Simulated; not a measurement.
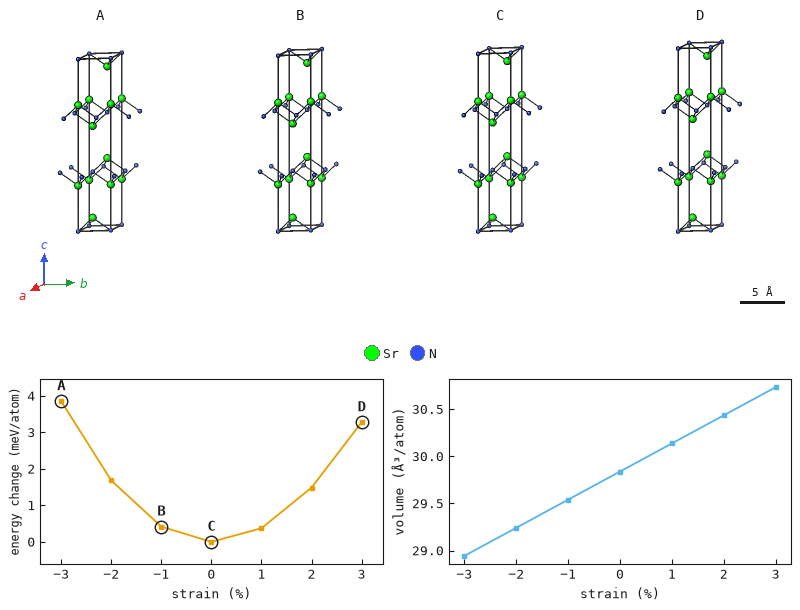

Members of a series of calculations on a crystal of Sr$_{2}$N (set up in R-3m), marked on the first curve. The picture is a ball-and-stick view of the cell of the calculation, seen slightly off an axis.

Theory: DFT PBE, scalar-relativistic, plane waves, PAW. (plane-wave cutoff 420 eV; k-point mesh 12 × 12 × 2; occupations gaussian; smearing width 0.1 eV; no spin polarisation)

Which kind of strain is it, and how does the structure respond?

Answer. Strain along c alone, the other axes held, atoms relaxed. A (strain −3.0 %): energy change 3.9 meV/atom, volume 28.94 Å³ per atom. B (strain −1.0 %): energy change 0.4 meV/atom, volume 29.54 Å³ per atom. C (strain 0.0 %): energy change 0.0 meV/atom, volume 29.84 Å³ per atom. D (strain 3.0 %): energy change 3.3 meV/atom, volume 30.73 Å³ per atom. The rest compares A with D. The volume changes by +6.2 %, with a = b unchanged at 3.850 Å, c 20.293 → 21.548 Å (+6.2 %). Near-neighbour distances before and after: N–Sr 2.606 → 2.616 Å.

Wall times with 9 atoms in the input, where recorded: PBE single point, 29 s; PBE relaxation (6 runs), 85 s to 1.9 min each. They ran on one thread (processor not recorded). The times give a sense of scale, and aren't a controlled comparison. The program was a development build.
